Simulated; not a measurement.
Input of the run:

```
crystal:
  lattice:
    - [3.7300800345, 0.0, 0.0]
    - [0.0, 3.7300800345, 0.0]
    - [0.0, 0.0, 8.3915851739]
  atoms:
    - { symbol: Zr, position: [0.0, 0.5, 0.2618126699] }
    - { symbol: Zr, position: [0.5, 0.0, 0.7381873301] }
    - { symbol: Ge, position: [0.0, 0.0, 0.0] }
    - { symbol: Ge, position: [0.5, 0.5, 0.0] }
    - { symbol: Se, position: [0.0, 0.5, 0.621458119] }
    - { symbol: Se, position: [0.5, 0.0, 0.378541881] }
basis:
  ecutwfc: 500
kpoints:
  mp_grid: { grid: [10, 10, 4] }
  band_path:
    path:
      - [[0.0, 0.0, 0.0], [0.0, 0.5, 0.0], [0.5, 0.5, 0.0], [0.0, 0.0, 0.0], [0.0, 0.0, 0.5], [0.0, 0.5, 0.5], [0.5, 0.5, 0.5], [0.0, 0.0, 0.5]]
      - [[0.0, 0.5, 0.0], [0.0, 0.5, 0.5]]
      - [[0.5, 0.5, 0.0], [0.5, 0.5, 0.5]]
    npoints: 14
hamiltonian:
  xc: r2scan
scf:
  occupations: { method: gaussian, width: 0.1 }
  n_extra_bands: 15
output:
  forces: true
  stress: true
  eigenvalues: true
  populations: true
  dos: { projected: true, de: 0.02, nscf_kmesh: { grid: [15, 15, 6] } }
  bader: true
  write_density: true
  write_potential: true
  elf: true
  volumetric_format: npy
```

Run as:
```bash
dft run input.yaml --threads 1 --pin off --max-ram 2560MiB --backend cpu --events-out ev --progress --plain --runs-dir out
```

What will the band structure look like? The path is Γ–X–M–Γ–Z–R–A–Z|X–R|M–A.

A metal: 2 bands cross the Fermi level along this path. The last band that the electron count would fill rises to 0.20 eV above the Fermi level between Z and R, leaving holes there, and the next band dips to 0.16 eV below it at Γ, holding electrons: an overlap of 0.36 eV, small enough to call it a semimetal. At A the nearest levels lie 2.46 eV below and 1.43 eV above the Fermi level.

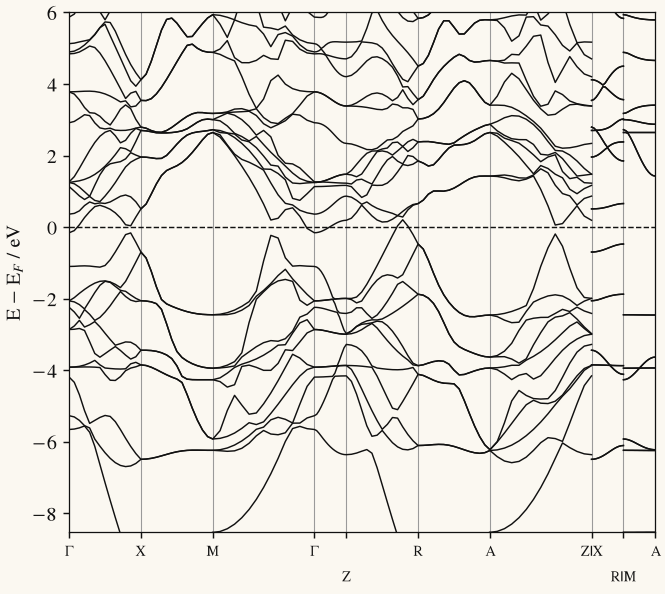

Band structure. Energies are counted from the Fermi level.

Run time: the r2SCAN single point behind this (6 atoms in its input) took 73 s of wall time on one thread (processor not recorded). The program was a development build.
